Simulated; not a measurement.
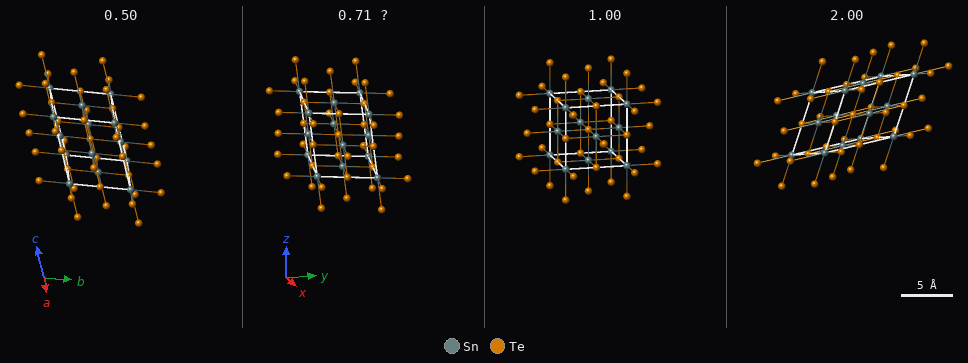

A scan of solid SnTe (Fm-3m): the ratio of the cell's length along [111] to its lengths across, counted as 1 for the reference, is changed at fixed volume (a trigonal path), with the atoms kept at their fractional coordinates. x, y and z are the Cartesian axes of the input. A ball-and-stick model of the conventional cell (4 times the calculation's cell), seen slightly off an axis. Lengths and directions refer to the drawn axes.

The calculation used DFT LDA, scalar-relativistic, plane waves, PAW. Settings: plane-wave cutoff 420 eV; k-point mesh 10 × 10 × 10; occupations gaussian; smearing width 0.03 eV; no spin polarisation. Energies (free energies at the smearing named) are counted from the cell as listed in its source, which wasn't relaxed.

```json
{"axial ratio over its reference value": "0.50", "ΔE (meV/atom)": "292"}
{"axial ratio over its reference value": "0.60", "ΔE (meV/atom)": "258"}
{"axial ratio over its reference value": "0.71", "ΔE (meV/atom)": "?"}
{"axial ratio over its reference value": "0.85", "ΔE (meV/atom)": "48"}
{"axial ratio over its reference value": "0.93", "ΔE (meV/atom)": "11"}
{"axial ratio over its reference value": "1.00", "ΔE (meV/atom)": "0"}
{"axial ratio over its reference value": "1.08", "ΔE (meV/atom)": "14"}
{"axial ratio over its reference value": "1.20", "ΔE (meV/atom)": "72"}
{"axial ratio over its reference value": "1.41", "ΔE (meV/atom)": "231"}
{"axial ratio over its reference value": "1.70", "ΔE (meV/atom)": "409"}
{"axial ratio over its reference value": "2.00", "ΔE (meV/atom)": "495"}
```

Q: Fill in the missing row.

A: A straight line between the two neighbours gives 166 meV/atom. A cubic through the four nearest rows (0.50, 0.60, 0.85, 0.93) gives, with Lagrange weights, (−0.2251)(292) + (0.7840)(258) + (0.7260)(48) + (−0.2849)(11) = 168 meV/atom. The calculation gives 154 meV/atom, so the cubic is 14 meV/atom too high and the straight line 12 meV/atom too high, as the curve bends upwards here.

The whole profile:

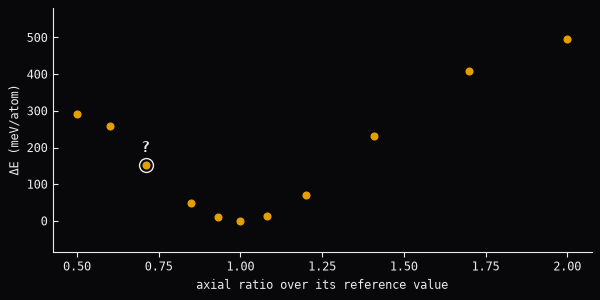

Timing: 11 of the runs behind this (LDA single point; inputs of 2 atoms) took 3.4 to 9.8 s of wall time each (median 8.5 s), on one thread (processor not recorded). Launch command: `dft run input.yaml --threads 1 --pin off --max-ram 1228MiB --backend cpu --events-out ev --progress --plain --runs-dir out`. The program was a development build.
